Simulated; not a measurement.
Structure data:

```xyz
16
Lattice="6.5371 0.0000 0.0000 0.0000 6.5371 0.0000 0.0000 0.0000 6.5371" Properties=species:S:1:pos:R:3 pbc="T T T"
Li    3.2685    0.0000    0.0000
Li    1.6343    4.9028    4.9028
Li    1.6343    1.6343    4.9028
Sb    0.0000    0.0000    0.0000
Li    3.2685    3.2685    3.2685
Li    1.6343    1.6343    1.6343
Li    1.6343    4.9028    1.6343
Sb    0.0000    3.2685    3.2685
Li    0.0000    0.0000    3.2685
Li    4.9028    4.9028    1.6343
Li    4.9028    1.6343    1.6343
Sb    3.2685    0.0000    3.2685
Li    0.0000    3.2685    0.0000
Li    4.9028    1.6343    4.9028
Li    4.9028    4.9028    4.9028
Sb    3.2685    3.2685    0.0000
```

> What crystal do these data define?

This is Li3Sb. The lattice is face-centred cubic and the space group Fm-3m (No. 225). This arrangement goes by the name D0₃ (BiF₃ or Fe₃Al type). Content of the cell: 12 Li, 4 Sb (Z = 4). The neighbours of Sb are 14 Li at 2.83 to 3.27 Å. The bonds build a three-dimensional framework.

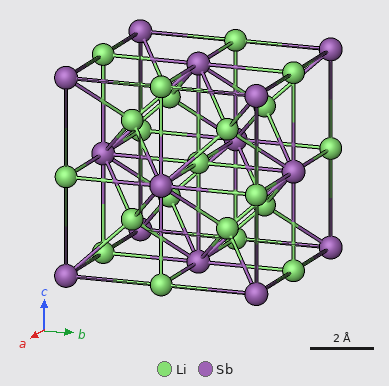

An orthographic ball-and-stick view of the structure, slightly off an axis. Atoms at the boundary of the conventional unit cell (the box) are drawn once for each face, edge or corner they touch.

It goes back to a structure as deposited in the Crystallography Open Database. The cell was then strained or its atoms displaced on purpose. An electronic-structure calculation with the program was run on it.

Timing: the run behind this (4 atoms in its input) needed 15 s (wall time) on one thread of Arm Neoverse V1, with a peak memory of 0.34 GiB. Launch command: `dft run input.yaml --threads 1 --pin off --max-ram 4096MiB --backend cpu --events-out ev --progress --plain --runs-dir out`. The host was shared with other jobs. The program was a development build.
